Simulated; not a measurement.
# A point defect in Al3GaN4: what the electrons do

Supercell: a = 8.80 Å, b = 8.80 Å, c = 8.80 Å, α = 90.00°, β = 90.00°, γ = 90.00°.

These are results of DFT PBE, scalar-relativistic, plane waves, PAW, not measurements.

Core electrons are frozen (PAW), so the maps are meaningful between the atoms, not at the nuclei.

### 1. The defect

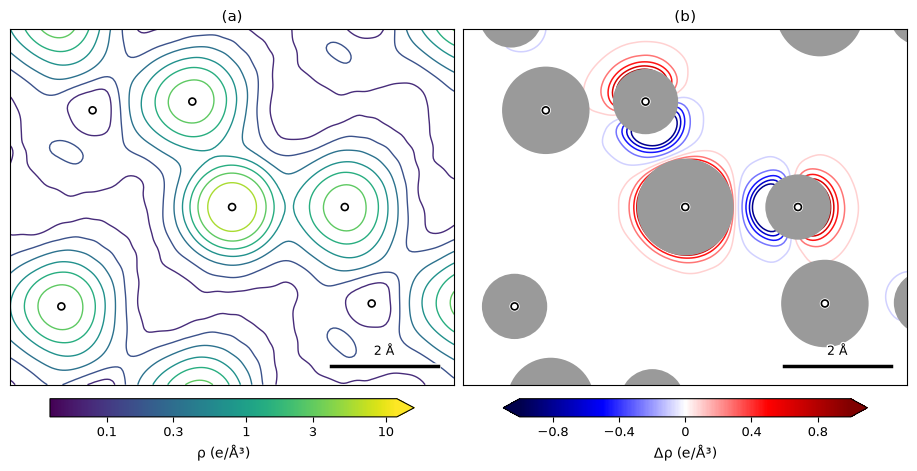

A point defect in Al3GaN4, in a 64-site supercell (relaxed): (a) valence pseudo-density and (b) its difference from the perfect crystal, on a plane through the defect site (centre) and two of its neighbours; periodic copies of the defect may show near the edges. Circles mark nuclei; grey discs cover the cores in (b).

Host space group P-43m; k mesh 2×2×2, Gaussian smearing of 0.05 eV; spin-polarised. The host cell comes from a database of computed structures, not from a measurement. Periodic copies of the defect are only 8.8 Å apart, so its states may overlap. The defect started at one place with small seeded moments; other sites and spin states weren't tried.

Which defect is it: interstitial Li, interstitial H or In on an aluminium site?

Answer. In on an aluminium site: the site holds an atom whose density differs from that of its host twins. Counted by group, the number of valence electrons is unchanged (the map also holds the semicore shells that the PAW files keep).

### 2. States near the Fermi level

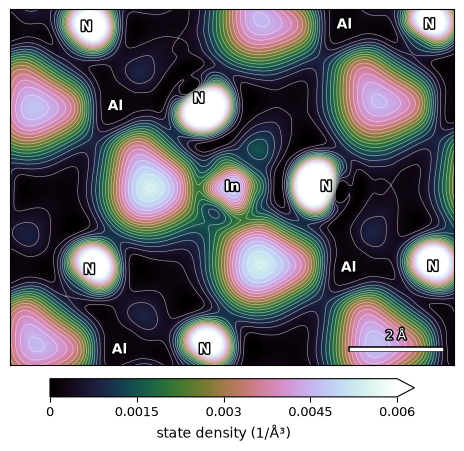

In on an aluminium site in Al3GaN4 (64-site supercell, relaxed). Density of the Kohn–Sham states between +1.63 and +2.24 eV from the Fermi level (set midway between the highest filled and lowest empty level), scaled to one electron: a map on a plane through the defect site (centre) and two of its neighbours; periodic copies of the defect may show near the edges.

Is this a localised defect state, and where does it sit?

Answer. The state is spread over much of the cell: about 10 % lies on the five atoms within 2.1 Å of the site, out of 64. Shares are sums over atomic cells sized by the Bader volumes. Projected on a minimal set of atomic orbitals, a measure other than the cells, its character is Al 3p (40 %), N 2s (30 %) and Ga 4p (15 %). The window holds 1 spin-orbital, empty. The perfect supercell's gap on this k mesh is 3.5 eV (semilocal functionals narrow gaps, and a coarse mesh can miss the band edges).

### 3. Changing the charge

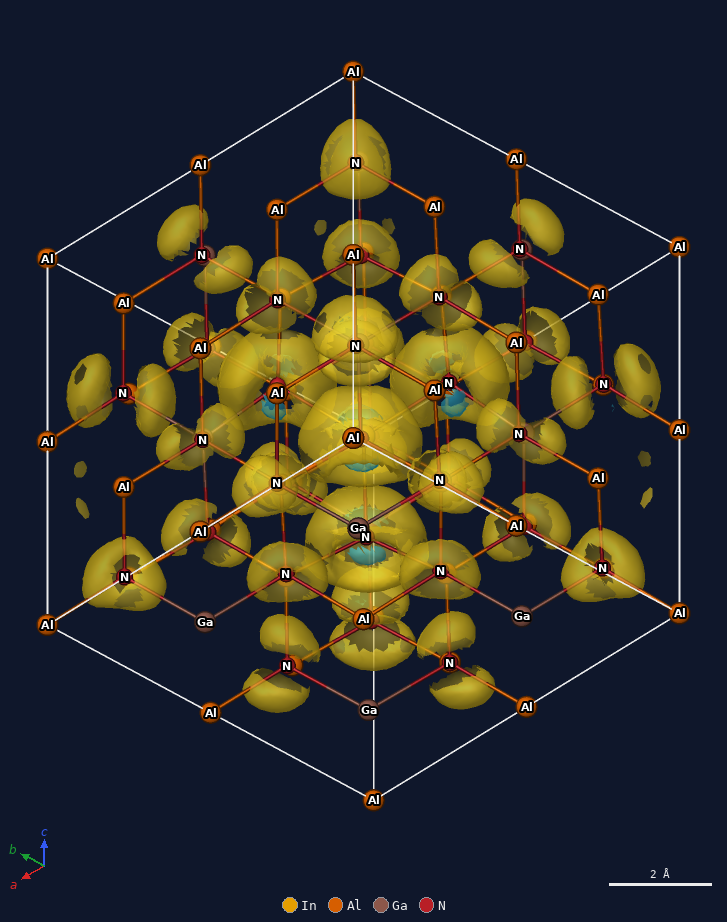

*In on an aluminium site in Al3GaN4 (64-site supercell, charge +1 at the neutral defect's positions). Change of density from the neutral defect, for each electron removed, positive where density is lost: yellow surfaces at +0.003 and cyan ones at −0.003 1/Å³, in the supercell (defect at the centre) seen at an oblique angle (the regions close to the nuclei are left out). Cores are masked to 0.9 Å (In), 0.8 Å (Al), 0.8 Å (Ga) and 0.6 Å (N).*

Host space group P-43m; k mesh 2×2×2, Gaussian smearing of 0.05 eV; spin-polarised; the charge is compensated by a uniform background, with no correction for the cell's size. The host cell comes from a database of computed structures, not from a measurement. Periodic copies of the defect are only 8.8 Å apart, so its states may overlap. The defect started at one place with small seeded moments; other sites and spin states weren't tried.

Where does the charge come from or go?

Answer. The map is the change of the whole density, so it holds the host's screening as well as the carrier: under 10 % of it stands above the even share that like atoms far from the site hold, and about 15 % lies on the five atoms within 2.1 Å of the site, out of 64. Shares are sums over atomic cells sized by the Bader volumes. Neither charge state keeps a moment in this calculation; in the one with an odd electron count both spins share partly filled bands, which isn't shown to be the ground state. The charged cell has no gap at its Fermi level and the moment changes by less than the charge: the charge is exchanged largely with partly filled bands or levels, so in this small cell it isn't a clean charge state of the defect, whatever the isolated defect does.

Run times: 4.5 min (neutral defect), 10 s (perfect supercell), 60 s (state densities) and 4.4 min (charged defect), on 8 threads of Arm Neoverse N1, with other jobs on the host.
